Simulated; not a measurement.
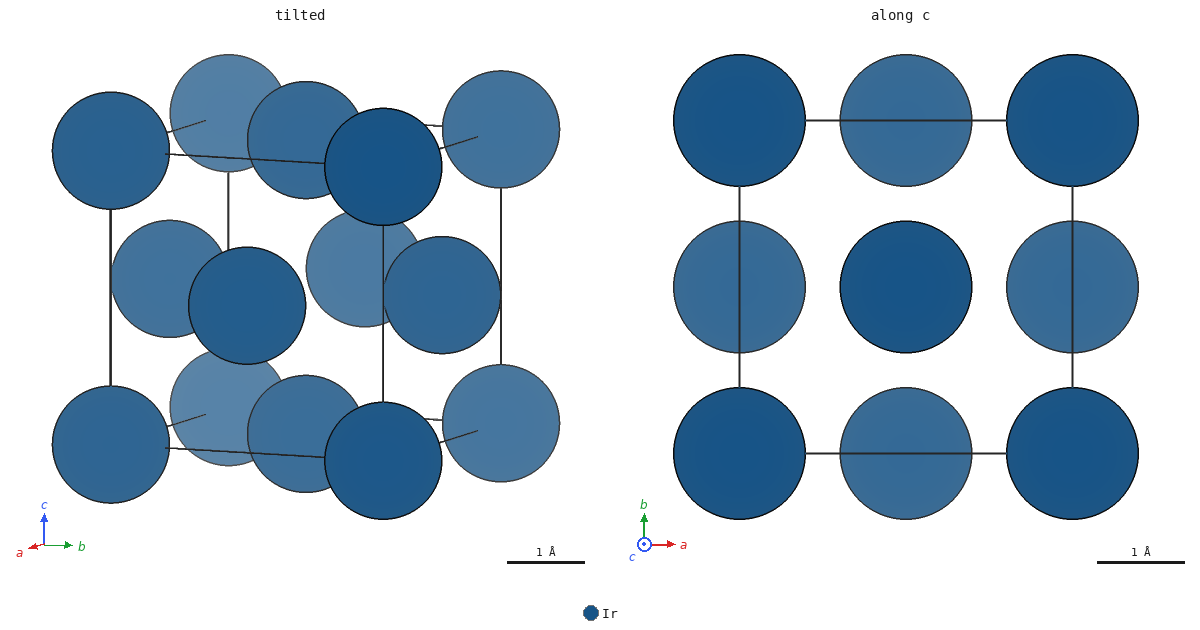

Drawn in the spheres-only manner and seen slightly off an axis and along the c axis. The frame is the conventional unit cell; atoms at its boundary are shown with their periodic copies.

Ir, face-centred cubic (Cu type), space group Fm-3m (No. 225), a = 3.871 Å, b = 3.871 Å, c = 3.871 Å, α = 90.00°, β = 90.00°, γ = 90.00°. The cell started as a measured structure from the Crystallography Open Database. Earlier steps of the study may have refined or changed the cell and positions. A calculation with the program used it as input.

This one geometry was computed with an electronic-structure code (DFT, plane waves, PAW) at four levels of theory: PBE, PBE with spin-orbit coupling, r2SCAN and LDA.

### Which level gives the highest pressure at this volume, and what does that say about its equilibrium volume?

Highest: PBE with spin-orbit coupling (0.7 GPa), which points to the largest equilibrium volume. Lowest, with the smallest volume: LDA (-16.8 GPa). Levels within 0.5 GPa of each other can't be told apart.

### How does the band gap change with the level of theory?

All levels give a metal.

### Collect the results in a table.

| level | cutoff (eV) | k-mesh of the run's cell | gap (eV) | pressure (GPa) |
| --- | --- | --- | --- | --- |
| PBE | 420 | 18×18×18 | metal | 0.0 |
| PBE with spin-orbit coupling | 420 | 18×18×18 | metal | 0.7 |
| r2SCAN | 500 | 18×18×18 | metal | -7.4 |
| LDA | 420 | 18×18×18 | metal | -16.8 |

Gaps are taken on the k-mesh, the band path or extra points of each run.

Wall time of the runs: LDA single point, 8.3 s; PBE single point, 11 s; PBE single point with spin-orbit coupling, 11 s; r2SCAN single point, 15 s. They ran on one thread of Arm Neoverse V1 or Arm Neoverse V2. Launch command: `dft run input.yaml --threads 1 --pin off --max-ram 2560MiB --backend cpu --events-out ev --progress --plain --runs-dir out`. The times give a sense of scale, and aren't a controlled comparison. The hosts were shared, so the times are rough. The program was a development build.
